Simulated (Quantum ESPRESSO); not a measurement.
**Electronic-structure run, with input and output: Y (part 2 of 2)**

Continued. System: Y (P6₃/mmc, 4 atoms in the cell). Method: Kohn-Sham DFT of a periodic cell, AM05, PseudoDojo 0.4.1 SR PBE standard, no spin polarisation (Quantum ESPRESSO 7.5); cutoff 979.61 eV, 8×8×3 k-mesh, fermi-dirac of 0.05 eV. The structure derives from a Materials Project entry.

Geometry of the input (Å; fractional positions):
```
3.6425  0.0000  0.0000
-1.8213  3.1545  0.0000
0.0000  0.0000  11.8441
Y  0.6667  0.3333  0.7500
Y  0.0000  0.0000  0.5000
Y  0.3333  0.6667  0.2500
Y  0.0000  0.0000  0.0000
```

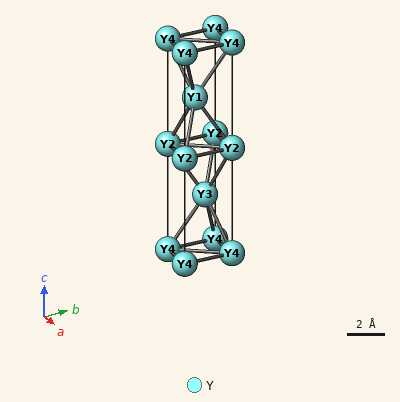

Figure 1. The input geometry (ball-and-stick view of the cell of the calculation, seen slightly off an axis; atoms are numbered from 1 in the order of the input).

**What the program printed, continued**
```
     iteration #  9     ecut=    72.00 Ry     beta= 0.50
     Davidson diagonalization with overlap
     ethr =  1.37E-10,  avg # of iterations =  5.0

     total energy              =    -325.52373059 Ry
     estimated scf accuracy    <          4.1E-09 Ry

     iteration # 10     ecut=    72.00 Ry     beta= 0.50
     Davidson diagonalization with overlap
     ethr =  9.21E-12,  avg # of iterations =  3.9

     End of self-consistent calculation

          k = 0.0000 0.0000 0.0000 (  9517 PWs)   bands (ev):

   -33.5203 -33.4994 -33.4837 -33.4625 -13.7890 -13.5600 -13.5298 -13.3633
   -13.3633 -13.3332 -13.3332 -13.3261 -13.3261 -13.2957 -13.2957 -13.2883
     4.4568   5.7703   5.7788   7.2049   9.6336   9.8338   9.8835  10.7139
    10.7139  10.7747  10.7747  10.8719  11.0984  11.0984  11.2042

          k = 0.0000 0.0000 0.1025 (  9510 PWs)   bands (ev):

   -33.5168 -33.5075 -33.4755 -33.4661 -13.7571 -13.6691 -13.4176 -13.3589
   -13.3589 -13.3468 -13.3468 -13.3233 -13.3124 -13.3124 -13.3002 -13.3002
     4.6217   5.0897   6.5066   7.0334   9.5623   9.5793  10.2953  10.7015
    10.7717  10.7717  10.8237  10.8237  11.0210  11.0210  11.0963

          k = 0.0000 0.1443 0.0000 (  9488 PWs)   bands (ev):

   -33.5134 -33.4942 -33.4785 -33.4591 -13.7647 -13.5678 -13.5415 -13.4171
   -13.3807 -13.3729 -13.3659 -13.3502 -13.3462 -13.3391 -13.3042 -13.2974
     4.7796   6.0532   6.0613   7.5235   9.3627   9.6381   9.8085  10.3046
    10.4463  10.5233  10.9771  10.9819  11.0833  11.2993  11.3773

          k = 0.0000 0.1443 0.1025 (  9474 PWs)   bands (ev):

   -33.5101 -33.5015 -33.4711 -33.4625 -13.7370 -13.6610 -13.4497 -13.4093
   -13.3964 -13.3757 -13.3717 -13.3620 -13.3398 -13.3232 -13.3127 -13.3094
     4.9377   5.3887   6.7914   7.3414   9.3215   9.4036  10.0719  10.3004
    10.4834  10.6519  10.9640  11.0253  11.0298  11.0762  11.2514

          k = 0.0000 0.2887 0.0000 (  9474 PWs)   bands (ev):

   -33.4958 -33.4816 -33.4659 -33.4515 -13.7028 -13.6170 -13.6157 -13.5380
   -13.4990 -13.4278 -13.4206 -13.4067 -13.3773 -13.3703 -13.3264 -13.3239
     5.6508   6.7344   6.7418   8.2135   8.8423   9.2841   9.5519   9.5571
     9.9823  10.0135  10.8610  11.0209  11.1367  11.5730  11.7069

          k = 0.0000 0.2887 0.1025 (  9489 PWs)   bands (ev):

   -33.4933 -33.4867 -33.4607 -33.4541 -13.6923 -13.6610 -13.5720 -13.5270
   -13.5100 -13.4646 -13.4144 -13.3975 -13.3685 -13.3500 -13.3353 -13.3328
     5.7822   6.1613   7.4111   7.9918   8.8712   9.0704   9.5366   9.6919
    10.0493  10.1484  10.7597  10.8848  11.2104  11.4044  11.8236

          k = 0.0000 0.4330 0.0000 (  9500 PWs)   bands (ev):

   -33.4768 -33.4690 -33.4532 -33.4454 -13.7306 -13.7282 -13.6553 -13.6309
   -13.5982 -13.4587 -13.4579 -13.4097 -13.4082 -13.4012 -13.3591 -13.3499
     6.7455   7.2898   7.3398   8.2910   8.5754   8.8657   9.0555   9.3540
    10.0652  10.1605  10.5564  10.7613  10.8209  11.8751  11.8892

          k = 0.0000 0.4330 0.1025 (  9467 PWs)   bands (ev):

   -33.4752 -33.4715 -33.4507 -33.4469 -13.7283 -13.7056 -13.6882 -13.6559
   -13.5469 -13.4863 -13.4516 -13.4320 -13.3912 -13.3772 -13.3674 -13.3573
     6.8177   7.0190   7.6780   8.0800   8.5805   8.7493   9.2331   9.3613
    10.1979  10.2103  10.4971  10.6330  10.9467  11.3131  12.5649

          k = 0.0000-0.5774 0.0000 (  9474 PWs)   bands (ev):

   -33.4679 -33.4637 -33.4479 -33.4438 -13.7816 -13.7714 -13.7045 -13.6834
   -13.5224 -13.5034 -13.4741 -13.4209 -13.4140 -13.4061 -13.3748 -13.3599
     7.2437   7.4001   7.8383   7.9082   8.5930   8.6635   8.7955   9.4461
     9.8580  10.3578  10.6890  10.7660  10.8445  11.8971  11.8975

          k = 0.0000-0.5774 0.1025 (  9462 PWs)   bands (ev):

   -33.4670 -33.4650 -33.4467 -33.4447 -13.7686 -13.7590 -13.7225 -13.7078
   -13.5041 -13.4918 -13.4666 -13.4460 -13.4061 -13.3886 -13.3879 -13.3676
     7.3493   7.4580   7.7352   7.7488   8.4877   8.5859   9.1092   9.3948
    10.0845  10.4779  10.5151  10.7500  10.8282  11.2386  12.7579

          k = 0.1250 0.2165 0.0000 (  9501 PWs)   bands (ev):

   -33.5011 -33.4853 -33.4696 -33.4536 -13.7203 -13.5973 -13.5828 -13.4945
   -13.4617 -13.4280 -13.4094 -13.3806 -13.3703 -13.3664 -13.3334 -13.3138
     5.3820   6.5489   6.5562   8.0727   8.9934   9.3658   9.7049   9.7484
     9.9898  10.0191  11.0021  11.0936  11.2074  11.3684  11.5109

          k = 0.1250 0.2165 0.1025 (  9484 PWs)   bands (ev):

   -33.4983 -33.4911 -33.4637 -33.4565 -13.7030 -13.6556 -13.5254 -13.4849
   -13.4770 -13.4520 -13.4040 -13.3838 -13.3575 -13.3570 -13.3359 -13.3224
     5.5240   5.9329   7.2672   7.8590   9.0033   9.1831   9.6412   9.8322
    10.1253  10.1740  10.8159  10.9451  11.2874  11.4344  11.5678

          k = 0.1250 0.3608 0.0000 (  9465 PWs)   bands (ev):

   -33.4826 -33.4727 -33.4569 -33.4469 -13.6801 -13.6743 -13.6369 -13.5982
   -13.5875 -13.4701 -13.4408 -13.4249 -13.4124 -13.3876 -13.3699 -13.3455
     6.4123   7.2471   7.2569   8.5851   8.6161   9.1267   9.1950   9.3690
     9.7611   9.8728  10.5185  10.7433  10.8712  11.5070  12.1665

          k = 0.1250 0.3608 0.1025 (  9482 PWs)   bands (ev):

   -33.4807 -33.4760 -33.4536 -33.4488 -13.6873 -13.6686 -13.6440 -13.6065
   -13.5496 -13.4912 -13.4465 -13.4352 -13.4066 -13.3855 -13.3607 -13.3465
     6.5121   6.8029   7.7876   8.2896   8.7617   8.9930   9.2093   9.3714
     9.8472   9.9544  10.4585  10.5864  11.0881  11.3995  12.0540

          k = 0.1250 0.5052 0.0000 (  9478 PWs)   bands (ev):

   -33.4679 -33.4637 -33.4480 -33.4437 -13.7516 -13.7423 -13.6767 -13.6598
   -13.5568 -13.5011 -13.4873 -13.4680 -13.4222 -13.3942 -13.3842 -13.3791
     7.3652   7.5945   7.7780   8.3214   8.6559   8.7054   8.9709   9.3618
     9.7533   9.9439  10.4202  10.4886  10.9089  11.7685  11.9989

          k = 0.1250 0.5052 0.1025 (  9482 PWs)   bands (ev):

   -33.4670 -33.4650 -33.4467 -33.4447 -13.7407 -13.7300 -13.6961 -13.6836
   -13.5278 -13.5074 -13.4767 -13.4615 -13.4338 -13.4138 -13.3788 -13.3732
     7.4252   7.5542   7.8463   8.1211   8.5921   8.7647   9.0736   9.2848
     9.9782  10.0727  10.3113  10.3652  11.0117  11.3475  12.4886

          k = 0.2500 0.4330 0.0000 (  9445 PWs)   bands (ev):

   -33.4680 -33.4637 -33.4480 -33.4437 -13.7061 -13.6994 -13.6540 -13.6218
   -13.5970 -13.5495 -13.4812 -13.4810 -13.4512 -13.4296 -13.3826 -13.3770
     7.4733   7.9004   7.9006   8.4685   8.7274   8.7713   9.2892   9.3808
     9.5506   9.6992   9.8921  10.2660  11.1484  11.1641  12.4866

          k = 0.2500 0.4330 0.1025 (  9465 PWs)   bands (ev):

   -33.4671 -33.4650 -33.4467 -33.4446 -13.6946 -13.6902 -13.6702 -13.6589
   -13.5532 -13.5401 -13.4940 -13.4784 -13.4633 -13.4368 -13.3767 -13.3739
     7.5203   7.6650   8.1691   8.3766   8.8270   8.8714   9.1009   9.1147
     9.7314   9.8337   9.9434  10.1660  11.2134  11.2478  12.2013

          k = 0.2500 0.5774 0.0000 (  9436 PWs)   bands (ev):

   -33.4609 -33.4600 -33.4442 -33.4434 -13.7133 -13.6985 -13.6474 -13.6440
   -13.5984 -13.5747 -13.5400 -13.4848 -13.4814 -13.4292 -13.4125 -13.3723
     8.0997   8.1750   8.4694   8.4849   8.6657   8.7197   9.0519   9.1795
     9.3687   9.4174   9.9660  10.1331  11.2463  11.5264  12.3231

          k = 0.2500 0.5774 0.1025 (  9454 PWs)   bands (ev):

   -33.4607 -33.4603 -33.4440 -33.4436 -13.7025 -13.6966 -13.6621 -13.6559
   -13.5802 -13.5722 -13.5466 -13.5092 -13.4530 -13.4293 -13.4039 -13.3851
     8.1664   8.2184   8.3786   8.3834   8.7116   8.8246   8.9103   8.9654
     9.6283   9.6851   9.8964   9.9925  11.3183  11.4761  12.2832

     the Fermi energy is     9.0989 ev

!    total energy              =    -325.52373059 Ry
     estimated scf accuracy    <          2.1E-10 Ry
     smearing contrib. (-TS)   =      -0.00444019 Ry
     internal energy E=F+TS    =    -325.51929040 Ry

     The total energy is F=E-TS. E is the sum of the following terms:
     one-electron contribution =     -88.30879766 Ry
     hartree contribution      =      53.61300270 Ry
     xc contribution           =     -62.53636275 Ry
     ewald contribution        =    -228.28713269 Ry

     convergence has been achieved in  10 iterations

     Forces acting on atoms (cartesian axes, Ry/au):

     atom    1 type  1   force =     0.00000000    0.00000000    0.00000000
     atom    2 type  1   force =     0.00000000   -0.00000000    0.00000000
     atom    3 type  1   force =    -0.00000000   -0.00000000    0.00000000
     atom    4 type  1   force =     0.00000000   -0.00000000   -0.00000000

     Total force =     0.000000     Total SCF correction =     0.000000

     Computing stress (Cartesian axis) and pressure

          total   stress  (Ry/bohr**3)                   (kbar)     P=      -30.20
  -0.00019251  -0.00000000  -0.00000000          -28.32       -0.00       -0.00
  -0.00000000  -0.00019251  -0.00000000           -0.00      -28.32       -0.00
   0.00000000   0.00000000  -0.00023094            0.00        0.00      -33.97

=------------------------------------------------------------------------------=
   JOB DONE.
=------------------------------------------------------------------------------=
```

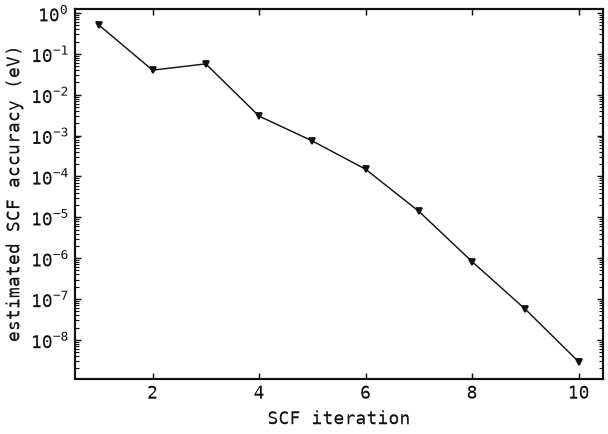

Figure 2. Convergence of the self-consistent field: estimated SCF accuracy against the iteration. The field takes 10 iterations in all.

**Key numbers**

| quantity | value |
| --- | --- |
| outcome | converged |
| space group (tolerance 0.01 Å) | P6₃/mmc (194) |
| electrons treated | 44 |
| free energy | −4428.9760 eV |
| Fermi energy | 9.099 eV |
| gap on the k-point mesh | none (metallic) |
| pressure | −3.02 GPa |
| largest force (length of the vector) | under 0.001 eV/Å |
| wall time | 5.8 min |
| peak memory | 0.34 GiB |

**Notes**

Also noted for this run: potentials made for another functional; eigenvalues not converged. Points of doubt noted for this run: potentials made for another functional.

Hardware: one thread of Arm Neoverse V1. The host was shared with other jobs.
